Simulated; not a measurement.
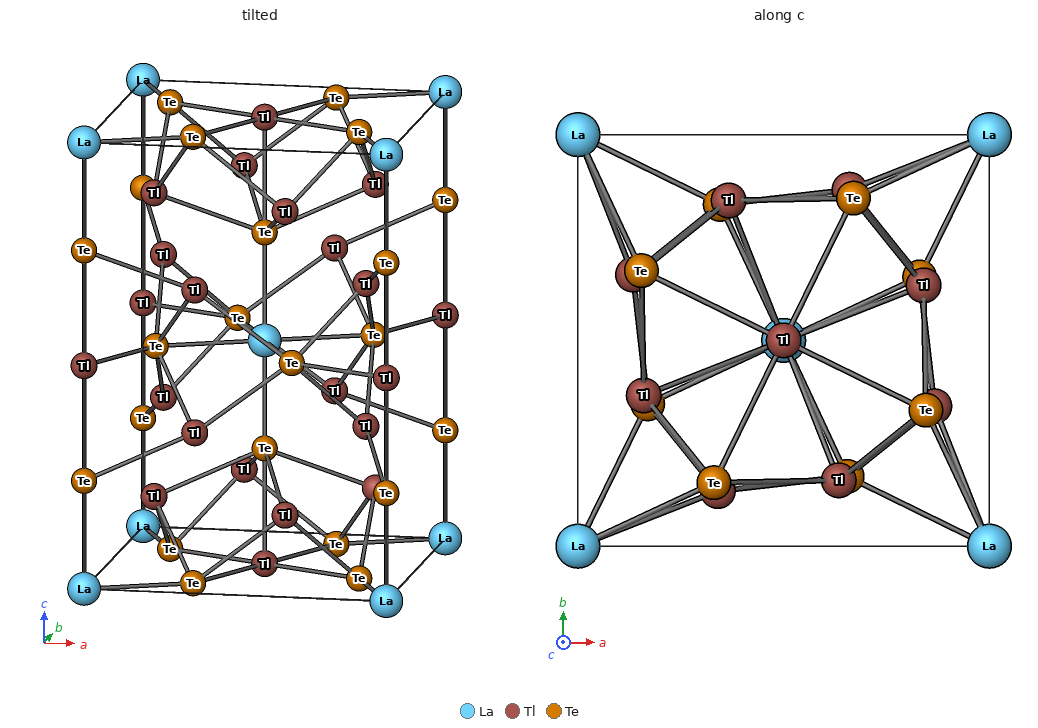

The image is a ball-and-stick drawing of a crystal, viewed slightly off an axis and along the c axis. The frame is the conventional unit cell; atoms at its boundary are shown with their periodic copies.

LaTl9Te6, space group I4/m (No. 87), a = 8.939 Å, b = 8.939 Å, c = 13.246 Å, α = 90.00°, β = 90.00°, γ = 90.00°. The structure comes from a structure listed in the Materials Project. Earlier steps of the study may have refined or changed the cell and positions. It was the input of a calculation with the program.

This one geometry was computed with an electronic-structure code (DFT, plane waves, PAW) at five levels of theory: HSE06, r2SCAN, PBE0, PBE and PBE with spin-orbit coupling.

How does the band gap change with the level of theory?

PBE with spin-orbit coupling: a gap of 0.27 eV, indirect; PBE: a gap of 0.47 eV, indirect; r2SCAN: a gap of 0.73 eV, indirect; HSE06: a gap of 0.77 eV, indirect; PBE0: a gap of 1.28 eV, indirect.

Collect the results in a table.

| level | cutoff (eV) | k-mesh of the run's cell | gap (eV) | pressure (GPa) |
| --- | --- | --- | --- | --- |
| HSE06 | 420 | 2×2×2 | 0.77 | 1.0 |
| r2SCAN | 500 | 4×4×4 | 0.73 | 1.0 |
| PBE0 | 420 | 2×2×2 | 1.28 | 1.0 |
| PBE | 420 | 4×4×4 | 0.47 | 1.4 |
| PBE with spin-orbit coupling | 420 | 4×4×4 | 0.27 | 1.1 |

Gaps are taken on the k-mesh, the band path or extra points of each run.

Run times: 5 timed runs behind this (inputs of 16 atoms) took 6 s to 1.7 min of wall time each (median 8.4 s), on one NVIDIA H100 GPU, with 2 threads of AMD EPYC 7R13 (Zen 3). Among them: r2SCAN single point, 6 s; PBE band structure, 6.7 s; PBE0 single point, 1.7 min; HSE06 single point, 1.7 min. This isn't a like-for-like benchmark. The hosts were shared with other jobs. The program was a development build.
